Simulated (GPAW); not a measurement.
# SmS (Fm-3m) in GPAW: convergence with density grid spacing (A)

Aim: find how far density grid spacing (A) must go before the results for SmS settle, at r2SCAN. This setting moves, with any that are tied to it; all else stays.

All numbers are computed with GPAW 26.7.0; they aren't measurements. Logs are shortened: lines on timing, memory, paths and dates and some standing lists are left out, and cuts for length are marked. The log counts tension as positive stress, the text compression.

## Step 1: The structure

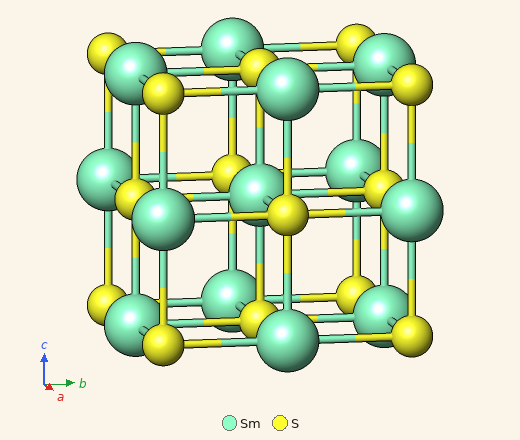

The structure, seen slightly off an axis (samarium green, sulfur yellow).

## Step 2: With density grid spacing (A) 0.24

run.py reads:

```python
from ase.dft.bandgap import bandgap
from ase.io import read, write
from ase.units import GPa
from gpaw import GPAW, PW

atoms = read('SmS.xyz')
atoms.set_initial_magnetic_moments([5.0, 0.0])

calc = GPAW(mode=PW(800),
            h=0.24,
            xc='MGGA_X_R2SCAN+MGGA_C_R2SCAN',
            kpts={'size': (6, 6, 6), 'gamma': True},
            occupations={'name': 'fermi-dirac', 'width': 0.05},
            nbands=24,
            convergence={'density': 1e-05, 'energy': 1e-05},
            maxiter=100,
            txt='gpaw.txt')
atoms.calc = calc
energy = atoms.get_potential_energy()
forces = atoms.get_forces()
stress = atoms.get_stress()
calc.write('gs.gpw')
write('result.traj', atoms)
print(f'Energy: {energy:.6f} eV')
print('Forces (eV/A):')
print(forces.round(4))
print('Stress (GPa):', (stress / GPa).round(3))
print('Moments:', calc.get_magnetic_moments().round(3))
print('Fermi level:', round(calc.get_fermi_level(), 4), 'eV')
print(f'Gap: {bandgap(calc)[0]:.4f} eV, direct: {bandgap(calc, direct=True)[0]:.4f} eV')
```

SmS.xyz reads:

```xyz
2
Lattice="0.0000000000 2.9400000000 2.9400000000 2.9400000000 0.0000000000 2.9400000000 2.9400000000 2.9400000000 0.0000000000" Properties=species:S:1:pos:R:3 pbc="T T T"
Sm     2.9400000000      2.9400000000      2.9400000000
S      0.0000000000      0.0000000000      0.0000000000
```

Potentials or basis: GPAW PAW data sets (gpaw-data 1.2.1), pw.

Run with:

```
$ OMP_NUM_THREADS=1 python run.py
```

Run time: 3.8 s. Hardware: 1 thread of Arm Neoverse V1, shared host; peak memory 0.95 GiB.

The program refused the input.

## Step 3: With density grid spacing (A) 0.2

Changes to run.py since step 2:

```diff
@@ -9,3 +9,3 @@
 calc = GPAW(mode=PW(800),
-            h=0.24,
+            h=0.2,
             xc='MGGA_X_R2SCAN+MGGA_C_R2SCAN',
```

SmS.xyz is that of step 2.

Potentials or basis: GPAW PAW data sets (gpaw-data 1.2.1), pw.

Run with:

```
$ OMP_NUM_THREADS=1 python run.py
```

gpaw.txt:

```text
__  _  _
 | _ |_)|_||  |
 |__||  | ||/\| - 26.7.0

Input parameters:
  mode=PW(ecut=800.0),
  convergence={'density': 1e-05, 'energy': 1e-05},
  h=0.2,
  kpts=MonkhorstPack(size=(6, 6, 6), gamma=True),
  maxiter=100,
  nbands=24,
  occupations=Occupations(name='fermi-dirac', width=0.05),
  xc=XC(name='MGGA_X_R2SCAN+MGGA_C_R2SCAN')

Diagonalizing LCAO Hamiltonian
Converting LCAO to pw mode

                Sm

       S

Atoms  # Å, Bohr magnetons
|   | symbol |        x |        y |        z |    initial magnetic moments |
|---|--------|----------|----------|----------|-----------------------------|
| 0 |     Sm | 2.940000 | 2.940000 | 2.940000 | ( 0.0000,  0.0000,  5.0000) |
| 1 |      S | 0.000000 | 0.000000 | 0.000000 | ( 0.0000,  0.0000,  0.0000) |

Unit cell  # Å
| periodic |        x |        y |        z |  lengths |    angles |
|----------|----------|----------|----------|----------|-----------|
|      yes | 0.000000 | 2.940000 | 2.940000 | 4.157788 | 60.000000 |
|      yes | 2.940000 | 0.000000 | 2.940000 | 4.157788 | 60.000000 |
|      yes | 2.940000 | 2.940000 | 0.000000 | 4.157788 | 60.000000 |

Number of symmetries: 48
Symmetry operations  # r_c * U_cc + t_c -> r_c
|    | kind |            matrix            |
|----|------|------------------------------|
|  0 |  σ   |  1, 0, 0,  1, 0,-1,  1,-1, 0 |
|  1 |  C2  |  1, 0, 0,  1,-1, 0,  1, 0,-1 |
|  2 |  E   |  1, 0, 0,  0, 1, 0,  0, 0, 1 |
|  3 |  σ   |  1, 0, 0,  0, 0, 1,  0, 1, 0 |
|  4 |  C4  |  1, 0,-1,  1, 0, 0,  1,-1, 0 |
|  5 |  S6  |  1, 0,-1,  1,-1, 0,  1, 0, 0 |
|  6 |  σ   |  1, 0,-1,  0, 1,-1,  0, 0,-1 |
|  7 |  C3  |  1, 0,-1,  0, 0,-1,  0, 1,-1 |
|  8 |  S6  |  1,-1, 0,  1, 0, 0,  1, 0,-1 |
|  9 |  C4  |  1,-1, 0,  1, 0,-1,  1, 0, 0 |
| 10 |  C3  |  1,-1, 0,  0,-1, 1,  0,-1, 0 |
| 11 |  σ   |  1,-1, 0,  0,-1, 0,  0,-1, 1 |
| 12 |  σ   |  0, 1, 0,  1, 0, 0,  0, 0, 1 |
| 13 |  C4  |  0, 1, 0,  0, 1,-1, -1, 1, 0 |
| 14 |  C3  |  0, 1, 0,  0, 0, 1,  1, 0, 0 |
| 15 |  S6  |  0, 1, 0, -1, 1, 0,  0, 1,-1 |
| 16 |  C2  |  0, 1,-1,  1, 0,-1,  0, 0,-1 |
| 17 |  σ   |  0, 1,-1,  0, 1, 0, -1, 1, 0 |
| 18 |  S4  |  0, 1,-1,  0, 0,-1,  1, 0,-1 |
| 19 |  C4  |  0, 1,-1, -1, 1, 0,  0, 1, 0 |
| 20 |  C3  |  0, 0, 1,  1, 0, 0,  0, 1, 0 |
| 21 |  σ   |  0, 0, 1,  0, 1, 0,  1, 0, 0 |
| 22 |  S6  |  0, 0, 1,  0,-1, 1, -1, 0, 1 |
| 23 |  C4  |  0, 0, 1, -1, 0, 1,  0,-1, 1 |
| 24 |  S4  |  0, 0,-1,  1, 0,-1,  0, 1,-1 |
| 25 |  C3  |  0, 0,-1,  0, 1,-1,  1, 0,-1 |
| 26 |  C2  |  0, 0,-1,  0,-1, 0, -1, 0, 0 |
| 27 |  S6  |  0, 0,-1, -1, 0, 0,  0,-1, 0 |
| 28 |  S4  |  0,-1, 1,  1,-1, 0,  0,-1, 0 |
| 29 |  C4  |  0,-1, 1,  0, 0, 1, -1, 0, 1 |
| 30 |  C2  |  0,-1, 1,  0,-1, 0,  1,-1, 0 |
| 31 |  σ   |  0,-1, 1, -1, 0, 1,  0, 0, 1 |
| 32 |  C3  |  0,-1, 0,  1,-1, 0,  0,-1, 1 |
| 33 |  S6  |  0,-1, 0,  0, 0,-1, -1, 0, 0 |
| 34 |  S4  |  0,-1, 0,  0,-1, 1,  1,-1, 0 |
| 35 |  C2  |  0,-1, 0, -1, 0, 0,  0, 0,-1 |
| 36 |  C2  | -1, 1, 0,  0, 1, 0,  0, 1,-1 |
| 37 |  S6  | -1, 1, 0,  0, 1,-1,  0, 1, 0 |
[... 87 lines left out ...]
    Z:       16.0
    valence: 6
    core:    10
    charge:  0.0  # [|e|]
    compensation charges:
      type: gauss
      rc: 0.24  # [Å]
      lmax: 2
    cutoffs:
      filter: 1.77  # [Å]
      core: 1.66  # [Å]
    projectors
    | kind |    occ | energy [eV] | rcut [Å] |
    |------|--------|-------------|----------|
    |   3s |  2.000 |     -17.254 |    0.974 |
    |   3p |  4.000 |      -7.008 |    0.979 |
    |    s |        |       9.957 |    0.974 |
    |    p |        |      20.203 |    0.979 |
    |    d |        |       0.000 |    0.900 |

    Using partial waves for S as LCAO basis

Reference energy: -294595.389615  # eV

eigensolver:
  PPCG
  Converge bands: occupied
  niter=2

density mixing:
  MSR1-Mixer
  Pratt-step length: 0.05
  Maximum mixing coefficient: 0.75
  Old densities: 10
  SVD Regularization: 0.005
  Good broyden scale: 1.0
  Trust region scale: 1.0
  Backstep threshold: 4.0
  History deletion threshold: 6.0
  Fourier metric: weight=20.0, sigma=0.015

occupation numbers:
  Fermi-Dirac:
    width: 0.0500  # eV

poisson solver:
  ecut: 6400.0  # eV

xc functional:
  name: MGGA_X_R2SCAN+MGGA_C_R2SCAN with 2 nearest neighbor stencil

convergence criteria:
- Maximum integral of absolute [dens]ity change: 1e-05 electrons / valence electron
- Maximum [total energy] change in last 3 cyles: 1e-05 eV / valence electron
- Maximum integral of absolute [eigenst]ate change: 4e-08 eV^2 / valence electron
maximum number of iterations: 100

SCF iterations
|iter     | |      energy | eigst |  dens |  magmom |
|---------|-|-------------|-------|-------|---------|
|iter:   1| |  -43.868719 | +0.44 |       |  +5.0078|
|iter:   2| |  -33.948716 | -0.64 | -0.51 |  +4.9334|
|iter:   3| |  -34.047924 | -1.73 | -1.00 |  +4.9760|
|iter:   4| |  -34.069601 | -2.00 | -1.04 |  +5.1526|
|iter:   5| |  -34.156467 | -2.63 | -1.11 |  +5.3957|
|iter:   6| |  -34.255337 | -2.81 | -1.23 |  +5.6728|
|iter:   7| |  -34.253419 | -2.45 | -1.43 |  +5.9359|
|iter:   8| |  -34.252051 | -3.81 | -1.91 |  +5.9688|
|iter:   9| |  -34.251266 | -3.78 | -2.07 |  +5.9875|
|iter:  10| |  -34.251971 | -4.45 | -2.53 |  +5.9843|
|iter:  11| |  -34.252870 | -4.75 | -2.91 |  +5.9727|
|iter:  12| |  -34.253053 | -5.63 | -3.46 |  +5.9701|
|iter:  13| |  -34.253221 | -5.86 | -3.71 |  +5.9699|
|iter:  14| |  -34.253307 | -6.37 | -4.05 |  +5.9703|
|iter:  15| |  -34.253311c| -7.93c| -4.40 |  +5.9705|
|iter:  16| |  -34.253305c| -7.91c| -5.22c|  +5.9705|

Converged in 16 steps
Energy contributions relative to reference atoms: (reference = -294595.389615)

Energy contributions:
  Kinetic:           4.445562
  Coulomb:          -3.547957
  Zero:             -0.377592
  External:          0.000000
  Xc:              -34.724383
  Entropy:          -0.097870
  Spinorbit:         0.000000
  ----------------------------
  Free energy:     -34.302240
  Extrapolated:    -34.253305

dipole moment: (-18.793130, -18.793130, -18.793130)  # |e|*Ang

Total magnetic moment: (0.000000, 0.000000, 5.970517)

Local magnetic moments
|        x |        y |         z |
|----------|----------|-----------|
| 0.000000 | 0.000000 |  5.585446 |  # Sm   0
| 0.000000 | 0.000000 | -0.074228 |  # S    1

Fermi level: 8.680
Eigenvalues  # (at kpt = [0.000, 0.000, 0.000])
| band index |      eig [eV] | occ [0-1] |      eig [eV] | occ [0-1] |
|------------|---------------|-----------|---------------|-----------|
|          0 |       -32.701 |     1.000 |       -29.528 |     1.000 |
|        ... |               |           |               |           |
|          2 |       -11.682 |     1.000 |        -9.388 |     1.000 |
|          3 |       -11.682 |     1.000 |        -9.388 |     1.000 |
|          4 |        -5.642 |     1.000 |        -5.637 |     1.000 |
|          5 |         5.581 |     1.000 |         5.738 |     1.000 |
|          6 |         5.582 |     1.000 |         5.738 |     1.000 |
|          7 |         5.582 |     1.000 |         5.738 |     1.000 |
[... 8 lines left out ...]
|         16 |         9.768 |     0.000 |        14.020 |     0.000 |
|         17 |         9.768 |     0.000 |        14.020 |     0.000 |
|        ... |               |           |               |           |
|         23 |        21.880 |     0.000 |        22.723 |     0.000 |

No gap
No difference between direct/indirect transitions

Forces  # eV/Ang
|       x |        y |        z |
|---------|----------|----------|
| 0.00000 | -0.00000 | -0.00000 |  # Sm   0
| 0.00000 |  0.00000 | -0.00000 |  # S    1

Stress tensor  # eV/Ang^3
|        x |         y |         z |
|----------|-----------|-----------|
| 0.006214 |  0.000000 |  0.000000 |
| 0.000000 |  0.006214 | -0.000000 |
| 0.000000 | -0.000000 |  0.006214 |

# Writing to gs.gpw (mode='')
```

stdout:

```text
Energy: -34.253305 eV
Forces (eV/A):
[[ 0. -0. -0.]
 [ 0.  0. -0.]]
Stress (GPa): [ 0.996  0.996  0.996 -0.     0.     0.   ]
Moments: [ 5.585 -0.074]
Fermi level: 8.6796 eV
Gap: 0.0000 eV, direct: 0.0000 eV
```

Run time: 2.3 min. Hardware: 1 thread of Arm Neoverse V1, shared host; peak memory 0.99 GiB.

What came out:

```
Free energy            : -34.3022 eV
Pressure               : -1.0 GPa
Band gap on the k mesh : none (metal or under the smearing width)
Net moment             : 5.97 μB per cell
Site moments           : Sm +5.59; S -0.07 μB
```

## Step 4: With density grid spacing (A) 0.17

Changes to run.py since step 3:

```diff
@@ -9,3 +9,3 @@
 calc = GPAW(mode=PW(800),
-            h=0.2,
+            h=0.17,
             xc='MGGA_X_R2SCAN+MGGA_C_R2SCAN',
```

SmS.xyz is that of step 3.

Run with:

```
$ OMP_NUM_THREADS=1 python run.py
```

Wall time 2.4 min (1 thread of Arm Neoverse V1, shared host); peak memory 1 GiB.

Results:

- Free energy: -34.3023 eV
- Pressure: -1.0 GPa
- Band gap on the k mesh: none (metal or under the smearing width)
- Net moment: 5.97 μB per cell
- Site moments: Sm +5.59; S -0.07 μB

## Step 5: With density grid spacing (A) 0.15

Changes to run.py since step 4:

```diff
@@ -9,3 +9,3 @@
 calc = GPAW(mode=PW(800),
-            h=0.17,
+            h=0.15,
             xc='MGGA_X_R2SCAN+MGGA_C_R2SCAN',
```

SmS.xyz is that of step 4.

Run with:

```
$ OMP_NUM_THREADS=1 python run.py
```

Wall time 4 min (1 thread of Arm Neoverse V1, shared host); peak memory 1 GiB.

It converged, with:

```
Free energy            : -34.3023 eV
Pressure               : -1.0 GPa
Band gap on the k mesh : none (metal or under the smearing width)
Net moment             : 5.97 μB per cell
Site moments           : Sm +5.59; S -0.07 μB
```

## Step 6: With density grid spacing (A) 0.13

Changes to run.py since step 5:

```diff
@@ -9,3 +9,3 @@
 calc = GPAW(mode=PW(800),
-            h=0.15,
+            h=0.13,
             xc='MGGA_X_R2SCAN+MGGA_C_R2SCAN',
```

SmS.xyz is that of step 5.

Potentials or basis: GPAW PAW data sets (gpaw-data 1.2.1), pw.

Run with:

```
$ OMP_NUM_THREADS=1 python run.py
```

Wall time 3.9 min (1 thread of Arm Neoverse V1, shared host); peak memory 1.1 GiB.

The run converged. Its results:

```
Free energy            : -34.3023 eV
Pressure               : -1.0 GPa
Band gap on the k mesh : none (metal or under the smearing width)
Net moment             : 5.97 μB per cell
Site moments           : Sm +5.59; S -0.07 μB
```

## Step 7: With density grid spacing (A) 0.11

Changes to run.py since step 6:

```diff
@@ -9,3 +9,3 @@
 calc = GPAW(mode=PW(800),
-            h=0.13,
+            h=0.11,
             xc='MGGA_X_R2SCAN+MGGA_C_R2SCAN',
```

SmS.xyz is that of step 6.

Run with:

```
$ OMP_NUM_THREADS=1 python run.py
```

Wall time 9.7 min (1 thread of Arm Neoverse V1, shared host); peak memory 1.2 GiB.

Results (log left out):

```
Free energy            : -34.3024 eV
Pressure               : -1.0 GPa
Band gap on the k mesh : none (metal or under the smearing width)
Net moment             : 5.97 μB per cell
Site moments           : Sm +5.59; S -0.07 μB
```

## Step 8: With density grid spacing (A) 0.09

Changes to run.py since step 7:

```diff
@@ -9,3 +9,3 @@
 calc = GPAW(mode=PW(800),
-            h=0.11,
+            h=0.09,
             xc='MGGA_X_R2SCAN+MGGA_C_R2SCAN',
```

SmS.xyz is that of step 7.

Run with:

```
$ OMP_NUM_THREADS=1 python run.py
```

Wall time 14 min (1 thread of Arm Neoverse V1, shared host).

The calculation hadn't finished when its time ran out.

## Step 9: The series at a glance

```tsv
density grid spacing (A)	energy less the tightest run, at zero smearing (meV/atom)	SCF cycles	CPU time (s)	peak memory (GiB)
0.24	refused	-	-	-
0.2	0.06	16	140	0.99
0.17	0.05	16	150	1
0.15	0.07	16	240	1
0.13	0.03	16	230	1.1
0.11	0.00	16	580	1.2
0.09	timed out after 840 s	-	-	-
```

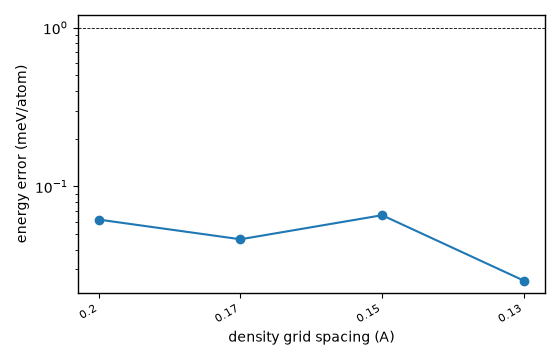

Size of the energy error against the tightest run, which is left out; errors under 0.01 meV/atom are drawn at 0.01, and the dashed line marks 1 meV/atom.

Against the tightest run, the energy stays within 1 meV/atom from 0.2 on. The tightest run that finished is the yardstick and may itself not be fully converged.

Caveats: one-centre terms of the f shell are cut off; the magnetic or orbital state may not be the lowest; the PAW data sets were made with another functional, which shifts forces and pressure a little; spin-orbit coupling is left out, which moves the levels of the heavy elements; without U or exact exchange the open f shell lies at the Fermi level, which spoils levels, moments and volumes.
